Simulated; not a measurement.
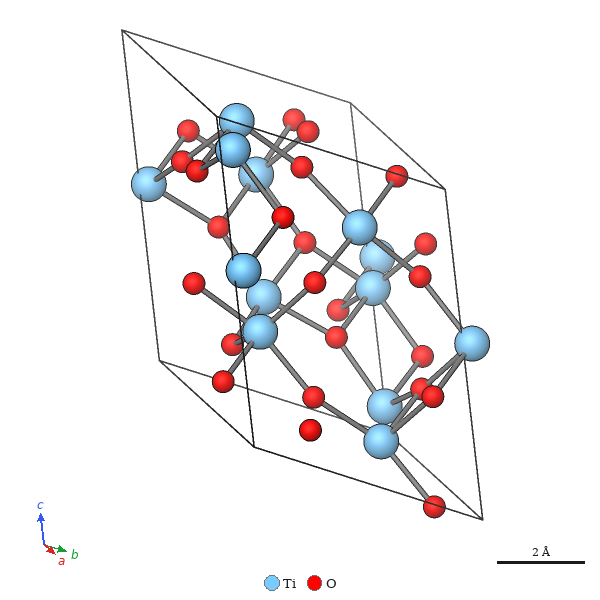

View slightly off an axis, drawn as a ball-and-stick model. Lines trace the edges of the supercell. The host is TiO$_{2}$, in a cell of 30 sites, and the cell carries a charge of +1.

### What imperfection does the supercell contain?

An oxygen vacancy. Around the empty site lie three Ti and two O at about 2.1 to 2.3 Å.

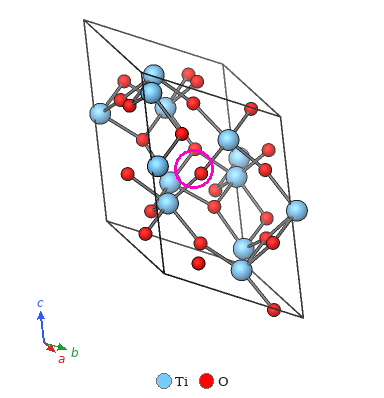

The same cell with a ring at the defect's site.

The atoms were relaxed in the host's cell with the program, DFT PBE+U, scalar-relativistic, plane waves, PAW.

Time and hardware: the PBE+U relaxation behind this (29 atoms in its input) took 64 s on 4 threads of Arm Neoverse V2, with a peak memory of 1.5 GiB. The machine was shared with other jobs. The program was a development build.
